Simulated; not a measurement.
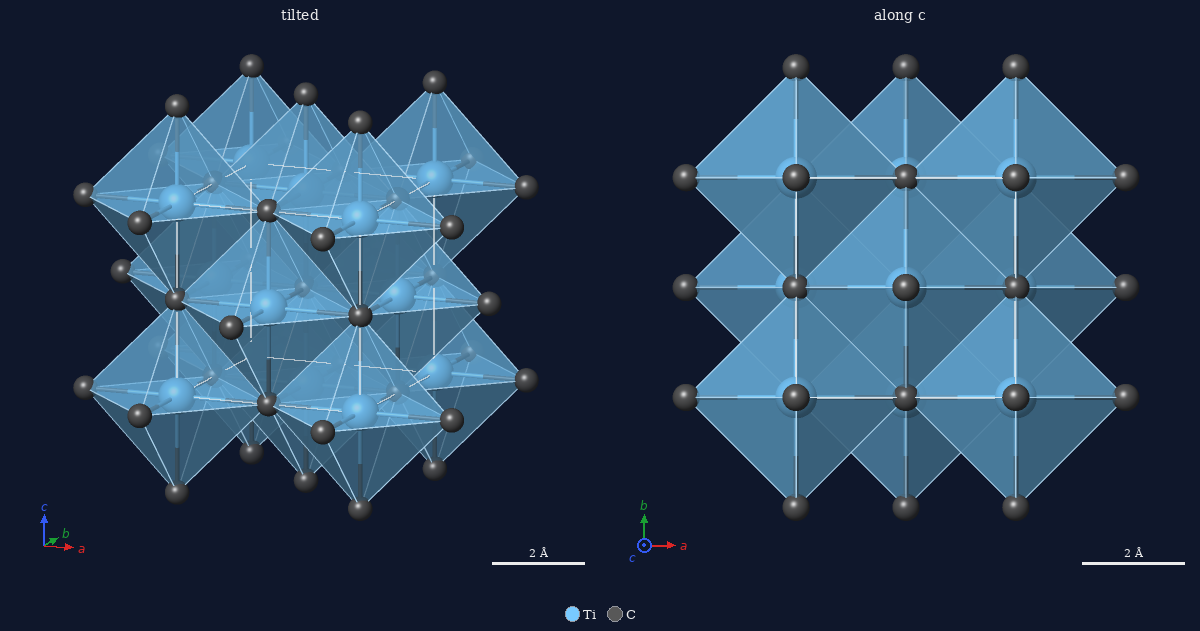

This polyhedral model is shown slightly off an axis and along the c axis. The frame is the conventional unit cell; atoms at its boundary are shown with their periodic copies. Some neighbours outside the box are added.

TiC, rock salt (NaCl type), space group Fm-3m (No. 225), a = 4.333 Å, b = 4.333 Å, c = 4.333 Å, α = 90.00°, β = 90.00°, γ = 90.00°. Starting structure: a structure as deposited in the Crystallography Open Database. Earlier steps of the study may have refined or changed the cell and positions. A calculation with the program used it as input.

This one geometry was computed with an electronic-structure code (DFT, plane waves, PAW) at three levels of theory: r2SCAN, PBE and PBEsol.

Which level gives the highest pressure at this volume, and what does that say about its equilibrium volume?

Answer. Highest: PBE (0.0 GPa), which points to the largest equilibrium volume. Lowest, with the smallest volume: PBEsol (-7.0 GPa). Levels within 0.5 GPa of each other can't be told apart.

How does the band gap change with the level of theory?

Answer. All levels give a metal.

Collect the results in a table.

Answer.
| level | cutoff (eV) | k-mesh of the run's cell | gap (eV) | pressure (GPa) |
| --- | --- | --- | --- | --- |
| r2SCAN | 500 | 16×16×16 | metal | -0.9 |
| PBE | 420 | 16×16×16 | metal | 0.0 |
| PBEsol | 420 | 16×16×16 | metal | -7.0 |

Gaps are taken on the k-mesh or band path of each run.

Wall time of the runs with 2 atoms in the input: PBEsol single point, 14 s on one thread of Arm Neoverse V2; r2SCAN single point, 20 s on one thread of Arm Neoverse V2; PBE single point, 21 s on one thread of Intel Xeon Platinum 8259CL (Skylake/Cascade Lake). The times give a sense of scale, and aren't a controlled comparison. The hosts were shared with other jobs. The program was a development build.
